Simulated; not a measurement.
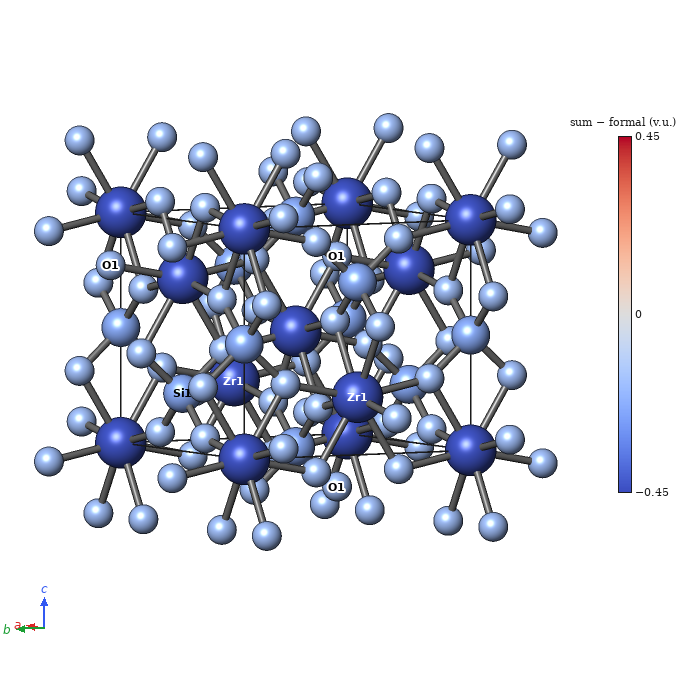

Atoms of ZrSiO₄ (I4_1/amd, No. 141) coloured by their computed bond-valence sum less the size of their formal valence (view from a free direction).

Bond valence s = exp((R0 − d)/b), R0 fitted to published crystal structures with b = 0.37 Å, summed over all anions within 5 Å; R0 in Å: Zr4+–O 1.933; Si4+–O 1.620.

The cell is taken from coordinates from a relaxation at fixed volume with DFT PBE, scalar-relativistic, plane waves, PAW.

```xyz
24
Lattice="6.7590 0.0000 0.0000 0.0000 6.7590 0.0000 0.0000 0.0000 6.0558" Properties=species:S:1:pos:R:3 pbc="T T T"
Zr    0.0000    3.3795    1.5139
Zr    0.0000    0.0000    0.0000
Si    3.3795    0.0000    1.5139
Si    0.0000    0.0000    3.0279
O     3.3795    2.1472    4.9596
O     4.6118    0.0000    0.4177
O     0.0000    1.2323    1.9317
O     2.1472    0.0000    0.4177
O     3.3795    1.2323    2.6102
O     1.2323    0.0000    4.1241
O     3.3795    5.5267    2.6102
O     2.1472    3.3795    1.0962
Zr    3.3795    0.0000    4.5418
Zr    3.3795    3.3795    3.0279
Si    0.0000    3.3795    4.5418
Si    3.3795    3.3795    0.0000
O     0.0000    5.5267    1.9317
O     1.2323    3.3795    3.4456
O     3.3795    4.6118    4.9596
O     5.5267    3.3795    3.4456
O     0.0000    4.6118    5.6381
O     4.6118    3.3795    1.0962
O     0.0000    2.1472    5.6381
O     5.5267    0.0000    4.1241
```

Site labels: Zr1 at 0.000, 0.500, 0.250; Si1 at 0.500, 0.000, 0.250; O1 at 0.500, 0.318, 0.819.

**Which site departs most from its formal valence?**

Zr1, whose sum is 3.57 against 4: by this sum it is underbonded.

**Give the sums of all sites.**

```json
{"site": "Zr1", "x, y, z": "0.000, 0.500, 0.250", "formal valence": "+4", "bond-valence sum": "3.57", "difference": "-0.43"}
{"site": "Si1", "x, y, z": "0.500, 0.000, 0.250", "formal valence": "+4", "bond-valence sum": "3.78", "difference": "-0.22"}
{"site": "O1", "x, y, z": "0.500, 0.318, 0.819", "formal valence": "−2", "bond-valence sum": "1.84", "difference": "-0.16"}
```

**Is the structure strained by this measure?**

The global instability index (root mean square of the differences over all atoms) is 0.24 v.u.: above 0.2, which by the usual rule of thumb marks a strained structure, or a parameter that doesn't suit the bond. Cells relaxed with PBE tend to have slightly long bonds, which would lower such sums; a cell held at other lengths needn't follow.

The PBE fixed-volume relaxation behind this (12 atoms in its input) needed 12 s on 2 threads of AMD EPYC 9B45 (Zen 5), with a peak memory of 0.59 GiB. The command was `dft run input.yaml --threads 2 --pin off --max-ram 5120MiB --backend cpu --events-out ev --progress --plain --runs-dir out`. The host was shared with other jobs. The program was a development build.
